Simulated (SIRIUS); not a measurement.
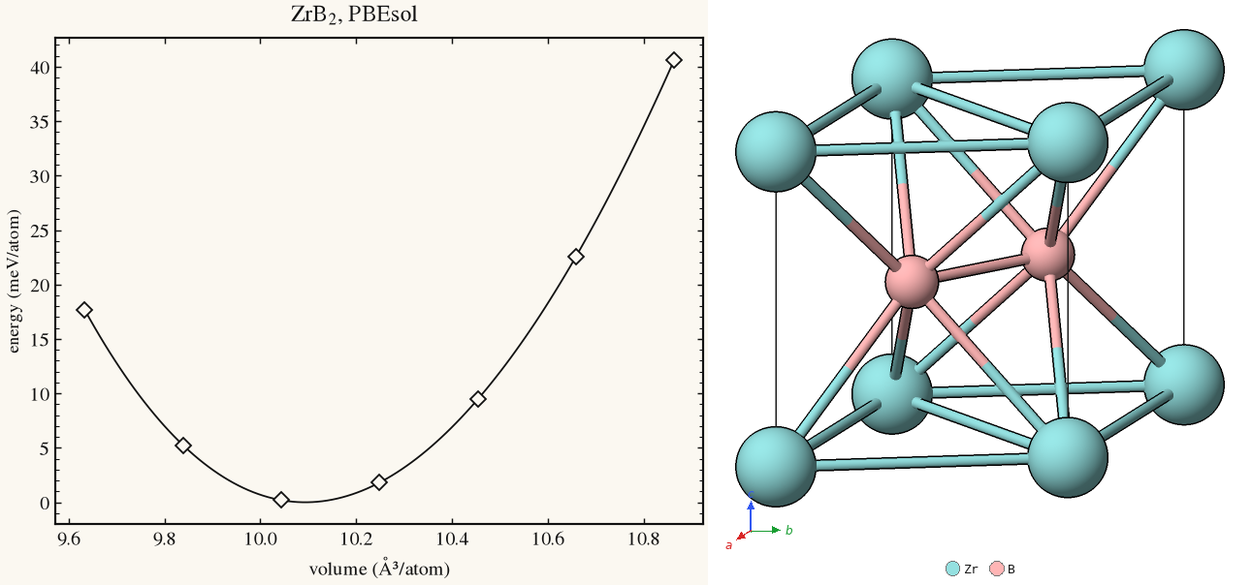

**Figure.** Energy against volume for ZrB₂, space group P6/mmm (No. 191). The conventional cell is drawn beside the plot.

A third-order Birch–Murnaghan fit gives V0 = 10.09 Å³/atom, B0 = 250 GPa and B′ = 3.9. The energy is 17.65 meV/atom at volume 9.63 Å³/atom and 40.60 meV/atom at 10.86 Å³/atom; the lowest computed point is at volume 10.04 Å³/atom (0.20 meV/atom), in a single well.

Calculation (SIRIUS 7.10.0): plane-wave DFT, no spin polarisation; energies at scaled volumes of the given cell, shape and fractions fixed, counted from the fit's minimum, third-order Birch-Murnaghan fit. Level: PBEsol.

```
       setting                          value
        k mesh                        10×10×8
   occupations                    Fermi–Dirac
smearing width                        0.05 eV
    potentials  dojo sr pbesol 0.4.1 standard
   wave cutoff                        1054 eV
density cutoff                        4214 eV
```

Cell as given: a = 3.170 Å, b = 3.170 Å, c = 3.533 Å, α = 90.00°, β = 90.00°, γ = 120.00°; 3 atoms.

Note: the atomic fractions, and in a volume scan the shape, are frozen while scaling, which makes layered, chain and framework solids too stiff.

The PBEsol equation of state behind this (3 atoms in its input) took 5.5 min (wall time) on one thread of Arm Neoverse V2. The host was shared, so the time is rough.
